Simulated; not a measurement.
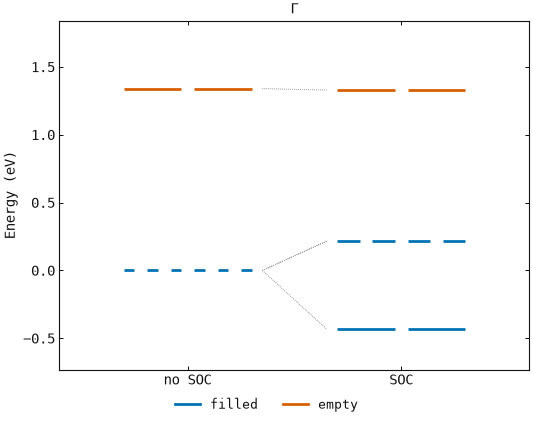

Levels at Γ, each bar one state with spin counted. Zero is the valence top without spin-orbit coupling, and the two sets are aligned on the mean of the six top valence states at Γ.

System: zincblende AgI, space group F-43m (No. 216), 2 atoms in the primitive cell; cubic a = 6.473 Å. Run without spin-orbit coupling: PBE, all-electron LAPW, 7×7×7 k mesh, Fermi-Dirac smearing of 0.01 eV. Run with it: PBE, all-electron LAPW, 7×7×7 k mesh, Fermi-Dirac smearing of 0.01 eV. Neither carries moments.

**How does spin-orbit coupling split the valence top at Γ?**

The threefold valence top at Γ (six states with spin) splits into a fourfold level on top and a twofold one 0.65 eV below it, the split-off level.

**What happens to the direct gaps?**

The vertical gap goes from 1.34 to 1.11 eV at Γ. A third of the splitting is 0.22 eV, which accounts for the change at Γ: the fourfold level rises by about that much.

LDA, GGA and most meta-GGA functionals understate gaps.

Timing: of two timed runs behind this (inputs of 2 atoms), the shorter took 31 s of wall time and the longer 3.2 min, on one thread of Arm Neoverse V1 or Intel Xeon Platinum 8259CL (Skylake/Cascade Lake). The hosts were shared, and the program was a development build.
